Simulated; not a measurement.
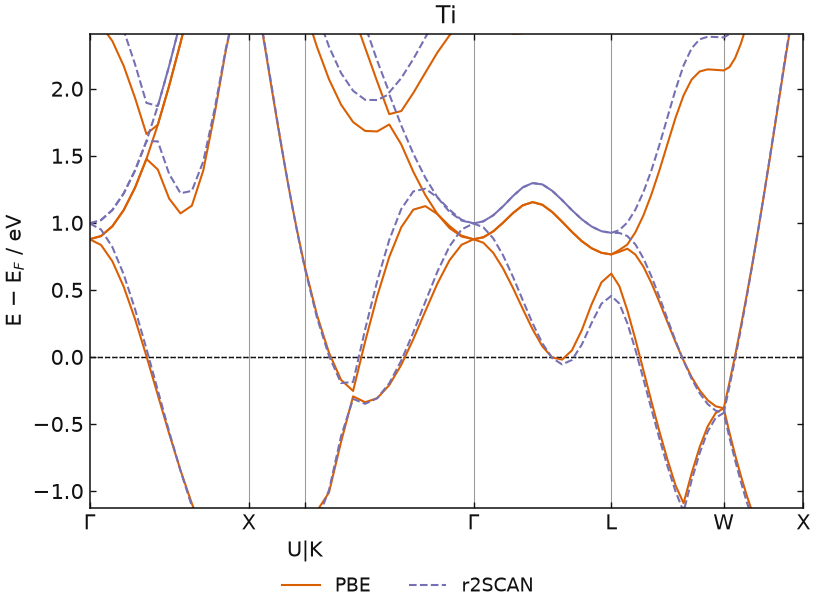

Band structures of Ti, space group Fm-3m, 1 atom in the cell, by two methods on the same cell. Each is counted from its own Fermi level.

### What changes from one method to the other?

Both give a metal. The 3 bands that come within 1 eV of the Fermi level differ by 0.11 eV on average and by 0.30 eV at most (between Γ and X).

Settings. PBE: DFT PBE, scalar-relativistic, plane waves, PAW, no spin polarisation, 18×18×18 k mesh, 420 eV cutoff, Gaussian smearing of 0.1 eV. r2SCAN: DFT r2SCAN, scalar-relativistic, plane waves, PAW, no spin polarisation, 18×18×18 k mesh, 500 eV cutoff, Gaussian smearing of 0.1 eV.

Time and hardware: of two timed runs behind this, the shorter took 7 s of wall time and the longer 16 s, on one thread of Intel Xeon Platinum 8488C (Sapphire Rapids). The hosts were shared with other jobs. The program was a development build.
